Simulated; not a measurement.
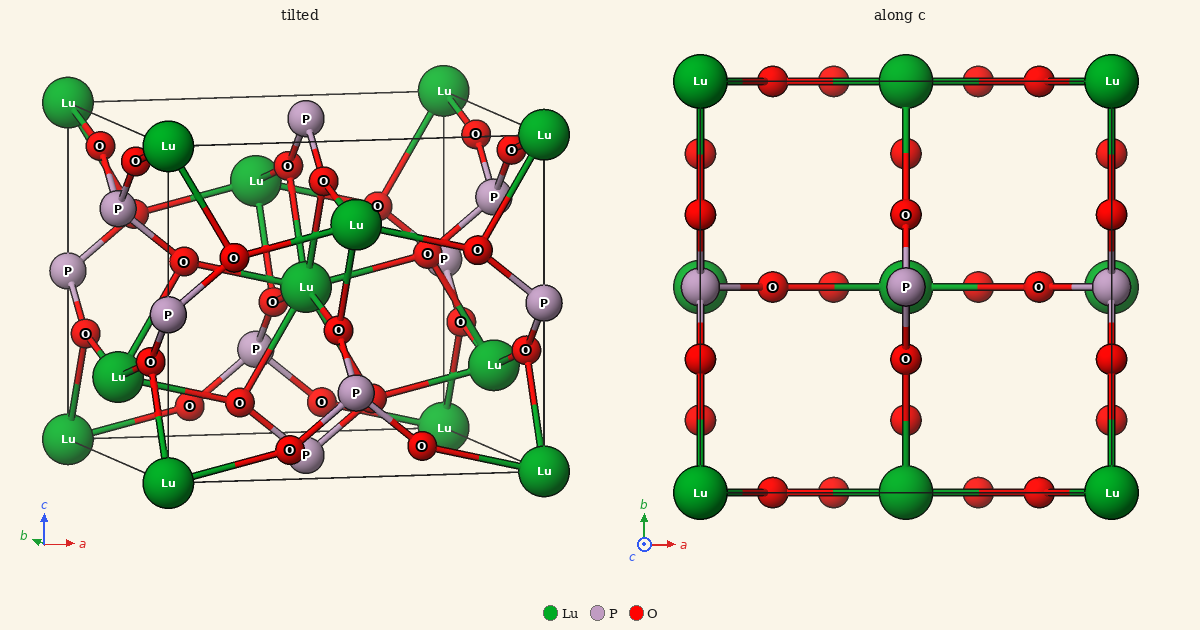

Shown here is a ball-and-stick view of the crystal, taken slightly off an axis and along the c axis. Atoms at the boundary of the conventional unit cell (the box) are drawn once for each face, edge or corner they touch. Cell: a = 6.88 Å, b = 6.88 Å, c = 6.00 Å, α = 90.00°, β = 90.00°, γ = 90.00°.

The cell started as a measured structure from the Crystallography Open Database, scaled to 102.2 % of the listed volume. Relaxation method: DFT, PAW plane waves, PBE.

Q: Notes on the structure:

A: The material is LuPO4. The structure has I4_1/amd (No. 141) symmetry and a body-centred tetragonal lattice. Content of the cell: 4 Lu, 4 P, 16 O (Z = 4). The Lu atoms are each bonded to eight O at about 2.3 to 2.4 Å. The neighbours of P are four O in a distorted tetrahedral arrangement at about 1.6 Å. Each O is bonded to two Lu and one P (about 2.3 to 2.4 Å to Lu, 1.6 Å to P). The bonds build a three-dimensional framework.

Theory: DFT, PAW plane waves, PBE. Numerical settings: plane-wave cutoff 420 eV, k-points about 0.35 Å⁻¹ apart, Fermi-Dirac smearing of 0.082 eV, no spin polarisation.

Q: Is the electronic structure metallic or gapped?

A: An insulator at this level, with a gap of 5.83 eV on the k-mesh.

Q: State the Bader charges by element.

A: Lu +2.26 e; P +3.74 e; O -1.50 e.

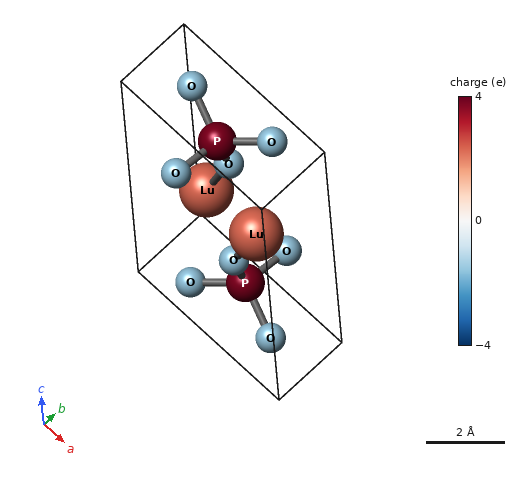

The atoms coloured by those charges. The run's cell of 12 atoms is drawn, so axes and origin can differ from the first picture.

Q: Does the calculation find this structure at rest?

A: Yes. The largest force is 0.03 eV/Å. The pressure is 0.0 GPa, close to zero.

The run behind this (12 atoms in its input) took 71 s on 2 threads of Arm Neoverse V1, with a peak memory of 0.52 GiB. Command: `dft run input.yaml --threads 2 --pin off --max-ram 2560MiB --backend cpu --events-out ev --progress --plain --runs-dir out`. The host was shared, and the program was a development build.
